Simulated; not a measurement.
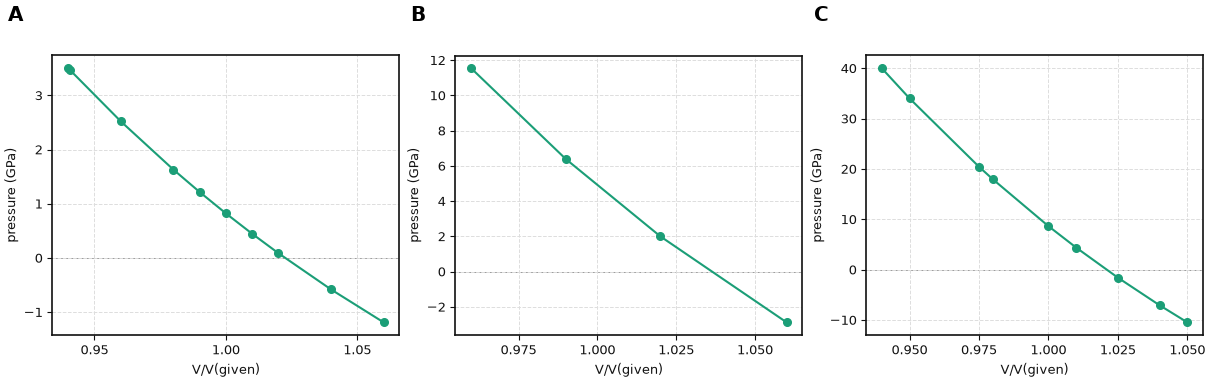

Each panel shows the pressure against V/V(given) for one of these solids: Mg, Fm-3m (No. 225), 22.6 Å³/atom; Os, P6_3/mmc (No. 194), 14.0 Å³/atom; ZnO, P6_3mc (No. 186), 11.9 Å³/atom.

How it was computed, with an electronic-structure code: periodic Kohn-Sham DFT of a crystal at fixed atoms, scaled to the stated factor times the given cell; pressure positive in compression, energy less spherical unpolarised free atoms. Level: PBE.

### Match the panels to the solids.

A is Mg (pressure from −1.188 GPa to 3.502 GPa); B is ZnO (pressure from −2.9 GPa to 11.5 GPa); C is Os (pressure from −10.5 GPa to 40.0 GPa).

For Os, limits of the calculation: field gradient without spin-orbit coupling on heavy atoms; no gap: field gradients move with the k mesh; no spin-orbit coupling on heavy atoms; the atomic fractions, and in a volume scan the shape, are frozen while scaling, which makes layered, chain and framework solids too stiff.

For ZnO, limits of the calculation: the atomic fractions, and in a volume scan the shape, are frozen while scaling, which makes layered, chain and framework solids too stiff.

Run times: 23 timed runs behind this needed 1.6 to 20 s of wall time each (median 3.7 s), on one thread of Arm Neoverse V2 or Intel Xeon 6975P-C (Granite Rapids). Launch command of the longest: `dft run input.yaml --threads 1 --pin off --max-ram 4096MiB --backend cpu --events-out ev --progress --plain --runs-dir out`. The hosts were shared, and the program was a development build.
